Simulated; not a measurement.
# C: geometry relaxation (part 2 of 2)

C (R-3m, 2 atoms in the cell); DFT PBE+D3(BJ), scalar-relativistic, plane waves, PAW, no spin polarisation; cutoff 420 eV, 12×12×12 k-mesh, Gaussian smearing of 0.02 eV. The structure derives from an entry of the Crystallography Open Database.

Geometry of the input (Å; fractional positions):
```
1.2324  0.7116  3.3369
-1.2324  0.7116  3.3369
0.0000  -1.4231  3.3369
C  0.8334  0.8334  0.8334
C  0.1666  0.1666  0.1666
```

**Log, continued**
```
relax step   4: F+E_penalty+E_count = -502.16932744 eV  Δ(F+E_penalty+E_count) = +7.826e-5 eV  max|allowed force component| = 5.736e-4 eV/Å  Δτ_max = 0.0001 Å  P = +0.004 GPa  Ω = 17.621 Å³  energy of the carried Pulay correction = -8.224e-5 eV  (6 SCF iters, accepted)
iter 1 solved again at ethr=1.73e-7 eV; its pass at ethr=3.10e-3 eV (dr2=1.38e-5 eV) is discarded
SCF iter   1: F=—  HF=-502.169403 eV  |F-HF|=—  |Δ(HF+E_count)|=         —  Δρ=9.21e-6  dr2=3.02e-9  ethr=1.73e-7  ⟨swp⟩=2.5  Hψ=14281  notcnv=0
eigensolver tolerance schedule: the retry pair's looser diagonalisation over-reported the residual by 4575.80 of it (diagonalisation noise at 0.34 of the residual, at the tolerance the schedule requests for it); recorded, not acted on — ethr = c·dr2/N_el stays at c = 1.0e-1
preconditioner: auto → none  [insulator: Δε(μ)=0.662 eV  Ē_g=18.417 eV  σ=0.020 eV  W_gap=1.00  n_scr=2 (ndim 8)  ℏωp=25.0 eV  f_vac=0.000  D(μ)=0.00/eV (n_scr^D=0)  ε∞_Penn≈2.8]
SCF iter   2: F=—  HF=-502.169409 eV  |F-HF|=—  |Δ(HF+E_count)|=   5.90e-6  Δρ=4.37e-6  dr2=4.62e-10  ethr=3.78e-11  ⟨swp⟩=3.1  Hψ=2685  notcnv=0
SCF iter   3: F=—  HF=-502.169409 eV  |F-HF|=—  |Δ(HF+E_count)|=   1.77e-9  Δρ=1.82e-6  dr2=7.56e-11  ethr=5.77e-12  ⟨swp⟩=2.7  Hψ=2046  notcnv=0
iter 4 did not close the SCF: its close was put off for the readings that it lacked (scf_convergence_deferred on its scf_iter line)
SCF iter   4: F=-502.169409 eV  HF=-502.169409 eV  |F-HF|=5.68e-14  |Δ(HF+E_count)|=  3.94e-10  Δρ=4.05e-8  dr2=2.10e-13  ethr=1.00e-12  ⟨swp⟩=2.1  Hψ=2239  notcnv=0
iter 5 did not close the SCF: its close was put off for the readings that it lacked (scf_convergence_deferred on its scf_iter line)
SCF iter   5: F=-502.169409 eV  HF=-502.169409 eV  |F-HF|=5.68e-14  |Δ(HF+E_count)|=  2.84e-13  Δρ=7.66e-9  dr2=1.46e-14  ethr=1.00e-12  ⟨swp⟩=1.0  Hψ=1512  notcnv=0
iter 6 did not close the SCF: its close was put off for the readings that it lacked (scf_convergence_deferred on its scf_iter line)
SCF iter   6: F=-502.169409 eV  HF=-502.169409 eV  |F-HF|=1.71e-13  |Δ(HF+E_count)|=  5.68e-14  Δρ=2.75e-9  dr2=1.72e-15  ethr=1.00e-12  ⟨swp⟩=1.0  Hψ=1512  notcnv=0
iter 7 did not close the SCF: its close was put off for the readings that it lacked (scf_convergence_deferred on its scf_iter line)
SCF iter   7: F=-502.169409 eV  HF=-502.169409 eV  |F-HF|=2.84e-13  |Δ(HF+E_count)|=  1.71e-13  Δρ=1.13e-9  dr2=2.04e-16  ethr=1.00e-12  ⟨swp⟩=1.0  Hψ=1512  notcnv=0
SCF iter   8: F=-502.169409 eV  HF=-502.169409 eV  |F-HF|=5.68e-14  |Δ(HF+E_count)|=  2.27e-13  Δρ=1.91e-10  dr2=7.33e-18  ethr=1.00e-12  ⟨swp⟩=2.1  Hψ=4317  notcnv=0
SCF 5 converged in 8 iterations: F = -502.169409 eV  dr2 = 7.33e-18
relax step   5: F+E_penalty+E_count = -502.16940903 eV  Δ(F+E_penalty+E_count) = -8.159e-5 eV  max|allowed force component| = 5.321e-4 eV/Å  Δτ_max = 0.0000 Å  P = +0.008 GPa  Ω = 17.621 Å³  stress off target by 1.53e-2 GPa  SCF on the basis re-selected at this cell (its energy is not comparable with the rows above)  (8 SCF iters)
```

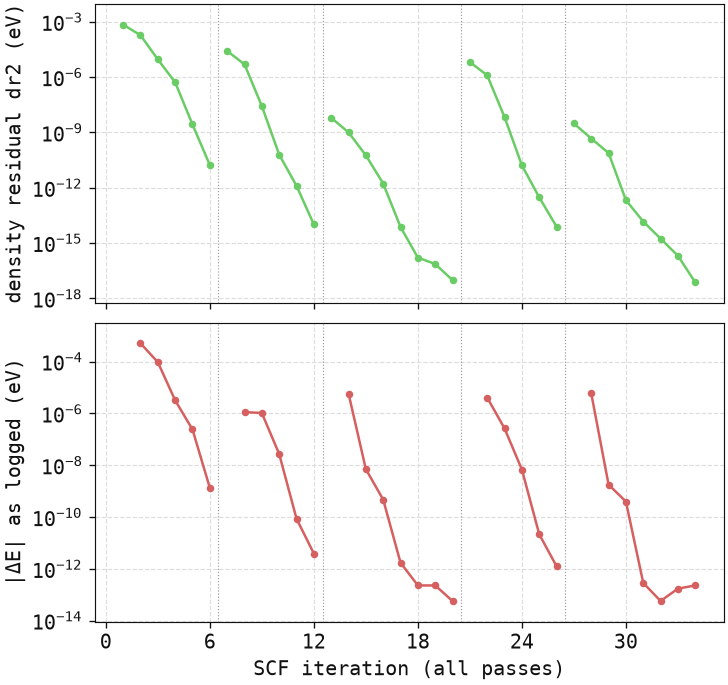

Fig. 1: Convergence of the self-consistent field: density residual dr2 and size of the energy change against the SCF iteration. The dotted lines part the SCF passes of the relaxation: geometry steps, rejected trials and re-solves on a re-selected basis. The 5 passes take 6 to 8 iterations each, 34 in all.

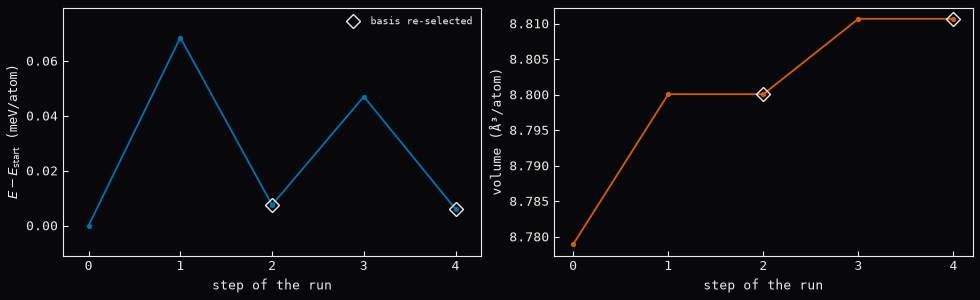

Fig. 2: Progress of the relaxation, step by step (the first geometry is step 0 here and step 1 in the log). Over 2 geometry steps the energy rises by next to nothing (0.0 meV per atom). The largest force component goes from 0.0015 to 0.00053 eV/Å. The pressure goes from 0.10 to 0.01 GPa. No atom moves by more than 0.005 Å relative to the cell. The energy change given includes the shifts at the re-selections in mid-walk, which come without any move. A last SCF at the same geometry on a re-selected plane-wave basis shifts the energy by next to nothing (0.0 meV per atom).

```
basis re-selected at this cell: Δ(F+E_penalty+E_count) = -8.159e-5 eV, ΔP = +0.004 GPa vs the last step (what re-selecting the basis moved, of the pressure what is left beyond the Pulay correction that the steps carried, after the strain that the cell walked since its last selection, with what the two solves' SCF thresholds leave and, on support functions, any second-order correction that the steps lacked; it is no measure of the basis error at this ecutwfc). This SCF's stress stands 1.53e-2 GPa from its target on what of the cell is left free (relax.cell.stress_tol is 5.00e-2 GPa) and its largest allowed force component is 5.32e-4 eV/Å (relax.f_tol is 5.00e-3 eV/Å): within both
SCF converged after 8 iterations
Free energy (F): -502.169409 eV
Harris-Foulkes:  -502.169409 eV  (|F-HF|=5.68e-14)
Internal energy: -502.169409 eV  (E = F + TS)
E sigma→0 (E₀):  -502.169409 eV
Fermi energy:    7.005662 eV
--- Per-component energies (eV) ---
  E_band       = -16.989150
  E_kinetic    = 181.892427
  E_local      = -304.463710  (includes V_loc(G=0)·N_el)
  E_nonlocal   = 54.610628
  E_hartree    = 91.750564
  E_xc         = -96.041356
  E_vxc        = -118.920624  (∫ρ·V_xc dr)
  E_paw        = -198.689678  (= ΣΔE_a)
  E_vpaw       = -13.609014  (= ΣTr[D̂ρ^β])
  E_aug_tail   = 0.000014  (compensation charges beyond the density's cutoff)
  E_ewald      = -230.914854
  E_disp       = -0.313445  (pairwise vdW)
  E_smearing   = -0.000000  (= −TS)
  E_closure    = -0.000000  (closes the sum)
  Σ components = -502.169409   (vs F -502.169409, Δ=0.00e0)
--- Forces (eV/Å), atoms counted from 1 ---
  atom   1  C     -0.00000000     0.00000000     0.00053206
  atom   2  C      0.00000000    -0.00000000    -0.00053206
  max |Σ_I F_I| component: 1.08e-19 eV/Å
--- Stress (GPa, compression-positive) ---
        0.004564       0.000000      -0.000000
        0.000000       0.004564       0.000000
       -0.000000       0.000000       0.015342
  P = ⅓ Tr σ = 0.0082 GPa (0.082 kbar)
--- Band table (eV; the first three rows and the last of 189) ---
  k-point 0: bands = ["-12.6529", "0.4621", "3.9995", "3.9995", "11.3066", "15.3925", "15.3925", "18.3400"]
  k-point 1: bands = ["-12.4852", "0.6320", "3.3482", "3.6627", "11.5446", "15.4750", "16.0858", "17.7660"]
  k-point 2: bands = ["-11.9842", "1.1368", "1.7066", "2.8730", "12.2546", "15.4522", "16.2603", "17.9200"]
  k-point 188: bands = ["-12.3482", "-1.5233", "3.9816", "3.9816", "15.3424", "15.3424", "17.6085", "18.5591"]
--- Relaxed structure (3 steps of the walk, 3 accepted, 2 SCFs on fresh bases) ---
  F+E_penalty+E_count = -502.16940903 eV   max|allowed force component| = 5.321e-4 eV/Å   (the final SCF, on the basis selected at the relaxed cell)
  cell:  # Å, volume = 17.6213 Å³
    - [1.23252475252739, 0.7115984976545652, 3.3485512384987133]
    - [-1.23252475252739, 0.7115984976545652, 3.3485512384987133]
    - [6.8829614738759e-33, -1.4231969953091308, 3.3485512384987133]
  atoms:
    - { symbol: C, position: [0.8334134690905236, 0.8334134690905236, 0.8334134690905234] }
    - { symbol: C, position: [0.1665865309094764, 0.1665865309094764, 0.16658653090947637] }
```

**Trajectory as extended XYZ (Å, eV, eV/Å), 5 frames, from step=1 to step=5**
```
2
Lattice="1.2324 0.7116 3.3369 -1.2324 0.7116 3.3369 0.0000 -1.4231 3.3369" Properties=species:S:1:pos:R:3:forces:R:3 step=1 energy=-502.16942 pressure_GPa=0.10
C     0.0000    0.0000    8.3430    0.0000   0.0000   0.0015
C     0.0000    0.0000    1.6676    0.0000   0.0000  -0.0015
2
Lattice="1.2325 0.7116 3.3447 -1.2325 0.7116 3.3447 0.0000 -1.4232 3.3447" Properties=species:S:1:pos:R:3:forces:R:3 step=2 energy=-502.16928 pressure_GPa=0.02
C     0.0000    0.0000    8.3625    0.0000   0.0000  -0.0009
C     0.0000    0.0000    1.6715    0.0000   0.0000   0.0009
2
Lattice="1.2325 0.7116 3.3447 -1.2325 0.7116 3.3447 0.0000 -1.4232 3.3447" Properties=species:S:1:pos:R:3:forces:R:3 step=3 energy=-502.16941 pressure_GPa=0.04
C     0.0000    0.0000    8.3625    0.0000   0.0000  -0.0009
C     0.0000    0.0000    1.6715    0.0000   0.0000   0.0009
2
Lattice="1.2325 0.7116 3.3486 -1.2325 0.7116 3.3486 0.0000 -1.4232 3.3486" Properties=species:S:1:pos:R:3:forces:R:3 step=4 energy=-502.16933 pressure_GPa=0.00
C     0.0000    0.0000    8.3722    0.0000   0.0000   0.0006
C     0.0000    0.0000    1.6735    0.0000   0.0000  -0.0006
2
Lattice="1.2325 0.7116 3.3486 -1.2325 0.7116 3.3486 0.0000 -1.4232 3.3486" Properties=species:S:1:pos:R:3:forces:R:3 step=5 energy=-502.16941 pressure_GPa=0.01
C     0.0000    0.0000    8.3722    0.0000   0.0000   0.0005
C     0.0000    0.0000    1.6735    0.0000   0.0000  -0.0005
```

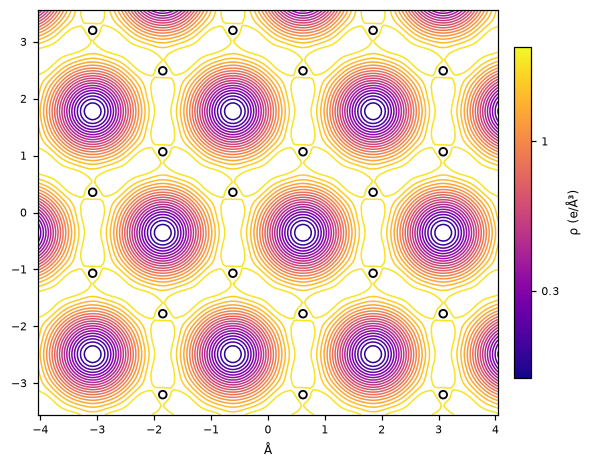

Fig. 3: Valence pseudo-density on the (001) plane of the conventional cell. Circles mark the nuclei in the plane (C). The plane passes through C nuclei. C–C (1.42 Å): ρ is about 2 e/Å³ halfway. Away from the nuclei the density in this plane falls to 0.15 e/Å³ at its lowest. The fields are those of the smooth PAW valence density.

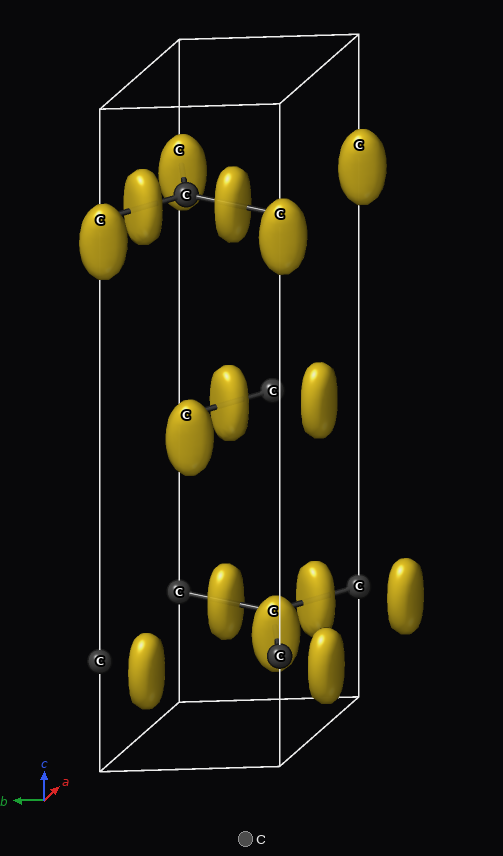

Fig. 4: Isosurface of the electron localisation function at 0.85 (yellow), seen at an oblique angle. Core shells and regions of very low density are left out. Sticks mark near contacts. The outline is the cell set on symmetry axes.

A run of the PBE+D3(BJ) cell relaxation behind this (2 atoms in its input) needed 23 s on one thread of Intel Xeon Platinum 8375C (Ice Lake). The command was `dft run input.yaml --threads 1 --pin off --max-ram 2560MiB --backend cpu --events-out ev --progress --plain --runs-dir out`. The host was shared, and the program was a development build.
